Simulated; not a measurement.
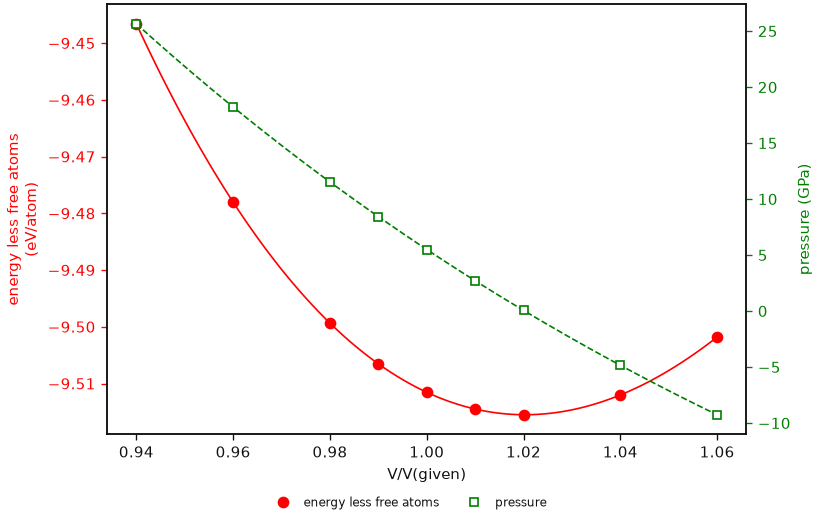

Calculation: periodic Kohn-Sham DFT of a crystal at fixed atoms, scaled to the stated factor times the given cell; pressure positive in compression, energy less spherical unpolarised free atoms. Level: PBE.

```
           setting              value
            method  all-electron LAPW
        relativity             scalar
            k mesh           10×10×10
       occupations        Fermi–Dirac
    smearing width            0.03 eV
basis error target       1 (meV/atom)
           nucleus           Gaussian
```

Cell as given: a = 3.195 Å, b = 3.195 Å, c = 3.195 Å, α = 60.00°, β = 60.00°, γ = 60.00°; 2 atoms.

Figure. Energy less free atoms and pressure against V/V(given) for HfN, space group Fm-3m (No. 225).

V(given) is 11.53 Å³/atom.

A third-order Birch–Murnaghan fit gives V0 = 11.76 Å³/atom, B0 = 263 GPa and B′ = 4.2. The energy less free atoms is −9.4466 eV/atom at V/V(given) 0.94 and −9.5018 eV/atom at 1.06; the lowest computed point is at V/V(given) 1.02 (−9.5155 eV/atom), and no other minimum shows. The pressure falls from 25.7 GPa at V/V(given) 0.94 to −9.3 GPa at 1.06, and changes sign near 1.02.

Keep in mind: no spin-orbit coupling on heavy atoms.

Timing: 9 timed runs behind this (inputs of 2 atoms) took 6.2 to 10 s of wall time each (median 7.6 s), on one thread of Intel Xeon 6975P-C (Granite Rapids). Launch command: `dft run input.yaml --threads 1 --pin off --max-ram 3072MiB --backend cpu --events-out ev --progress --plain --runs-dir out`. The hosts were shared with other jobs. The program was a development build.
